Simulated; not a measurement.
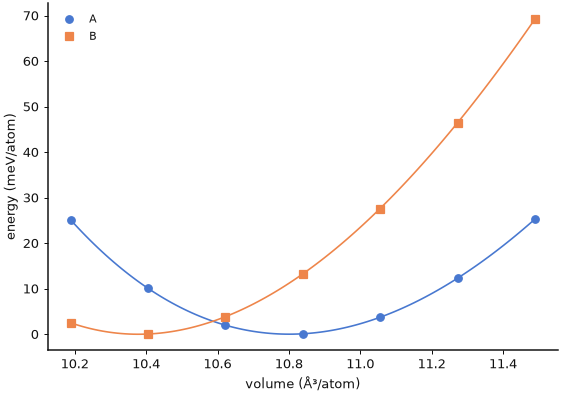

The figure compares two calculations of the energy against volume, each curve from its own zero. The first is for MnO₂, space group P-3m1 (No. 164).

The cell holds 3 atoms.

How it was computed, with an electronic-structure code: plane-wave DFT, collinear spins; energies at scaled volumes of the given cell, shape and fractions fixed, counted from the fit's minimum, third-order Birch-Murnaghan fit. Level: r2SCAN, collinear spin.

k mesh 11×11×6; occupations Fermi–Dirac; smearing width 0.05 eV; potentials built-in PAW; wave cutoff 500 eV; density cutoff 2000 eV.

In the second, the level changes from r2SCAN to LDA. The second calculation uses wave cutoff 420.0 eV.

**Which of A and B is the second calculation, and what did the change do?**

B. The equilibrium volume falls from 10.80 to 10.38 Å³/atom (−3.9 %) and the bulk modulus rises from 208 to 225 GPa (+8.2 %).

For r2SCAN, limits of the calculation: state may lie high; the atomic fractions, and in a volume scan the shape, are frozen while scaling, which makes layered, chain and framework solids too stiff.

For LDA, limits of the calculation: the atomic fractions, and in a volume scan the shape, are frozen while scaling, which makes layered, chain and framework solids too stiff.

V0 and the bulk modulus come from third-order Birch–Murnaghan fits.

Wall times with 3 atoms in the input: LDA single point (7 runs), 3.6 to 4.5 s each; r2SCAN single point (7 runs), 9.9 to 11 s each; LDA equation of state, 29 s; r2SCAN equation of state, 73 s. They ran on 2 threads of Arm Neoverse V2. The times give a sense of scale, and aren't a controlled comparison. The hosts were shared, and the program was a development build.
